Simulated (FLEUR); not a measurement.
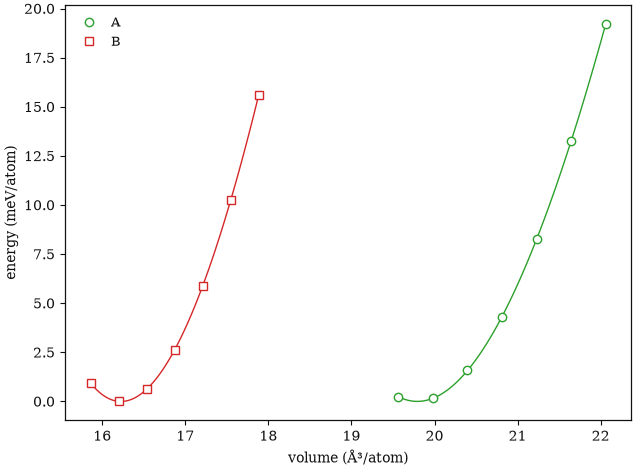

The figure compares two calculations of the energy against volume, each curve from its own zero. The first is for LiBr, space group Fm-3m (No. 225).

The cell holds 2 atoms.

How it was computed, with FLEUR MaX-R8.1 (later development tree): all-electron LAPW DFT, no spin polarisation; energies at scaled volumes of the given cell, shape and fractions fixed, counted from the fit's minimum, third-order Birch-Murnaghan fit. Level: PBEsol.

| setting | value |
| --- | --- |
| k mesh | 8×8×8 |
| occupations | Fermi–Dirac |
| smearing width | 0.05 eV |
| potentials | all electron |
| program settings | basis FLAPW, kmax 4.1 1/bohr |

In the second, Br is replaced by Cl on all its sites, which gives LiCl in the same structure. The second calculation uses k mesh 9×9×9.

### Which of A and B is the second calculation, and what did the change do?

B. The equilibrium volume falls from 19.79 to 16.23 Å³/atom (−18 %) and the bulk modulus rises from 28.8 to 35.1 GPa (+22 %).

V0 and the bulk modulus come from third-order Birch–Murnaghan fits.
